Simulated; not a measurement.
Read the following structure.

```
CELL_PARAMETERS angstrom
3.33010 0.00000 0.00000
-1.66505 2.88395 0.00000
0.00000 0.00000 3.50677
ATOMIC_POSITIONS crystal
Hf 0.00000 0.00000 0.00000
S 0.66667 0.33333 0.50000
```

Interpret the file: composition, symmetry and coordination.

Answer. The formula is HfS. The atoms follow space group P-6m2 (No. 187); the Bravais lattice is primitive hexagonal. It adopts the structure known as tungsten carbide (WC) type. Content of the cell: 1 Hf, 1 S (Z = 1). Hf is coordinated by six S in a trigonal prismatic arrangement at 2.60 Å. S bonds to six Hf in a trigonal prismatic arrangement at 2.60 Å. Some metal-metal contacts may not be counted. The bonds build a three-dimensional framework.

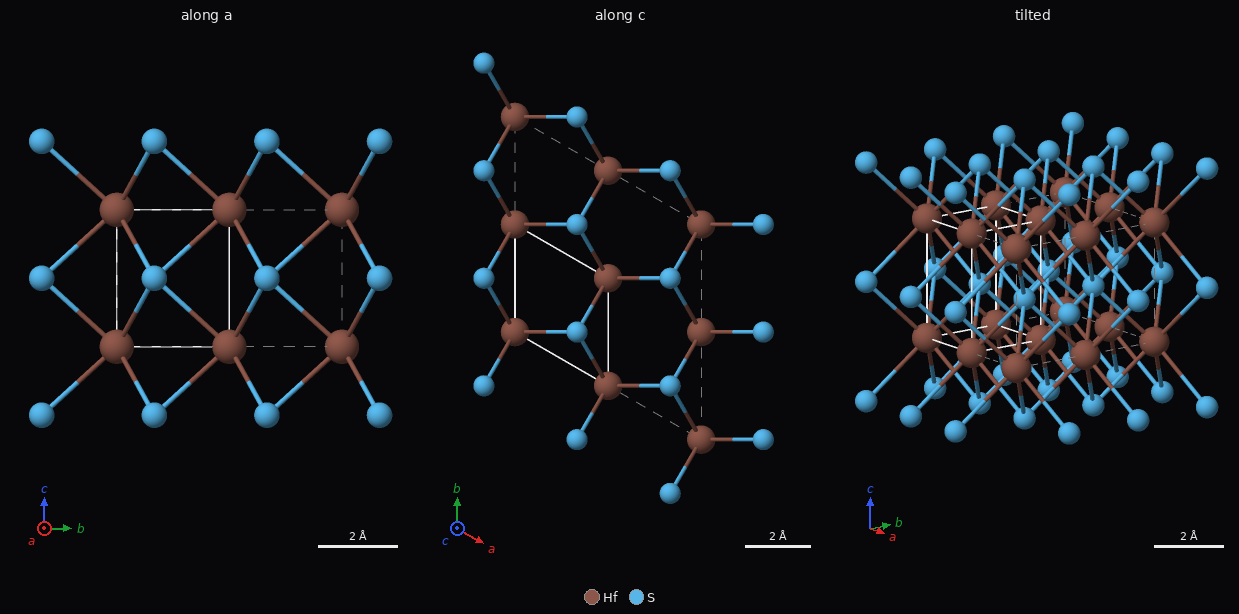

View along the a axis, along the c axis and slightly off an axis, drawn as a ball-and-stick model. The solid box is one conventional unit cell, and 2×2×1 cells are shown. Some neighbours outside the box are added. Colours: hafnium brown, sulfur blue.

The starting point was a structure listed in the Materials Project. It was relaxed with DFT PBE, scalar-relativistic, plane waves, PAW under a constraint or pressure on the cell, so some stress remains.

The PBE cell relaxation behind this (2 atoms in its input) took 61 s (wall time) on one thread (processor not recorded). The program was a development build.
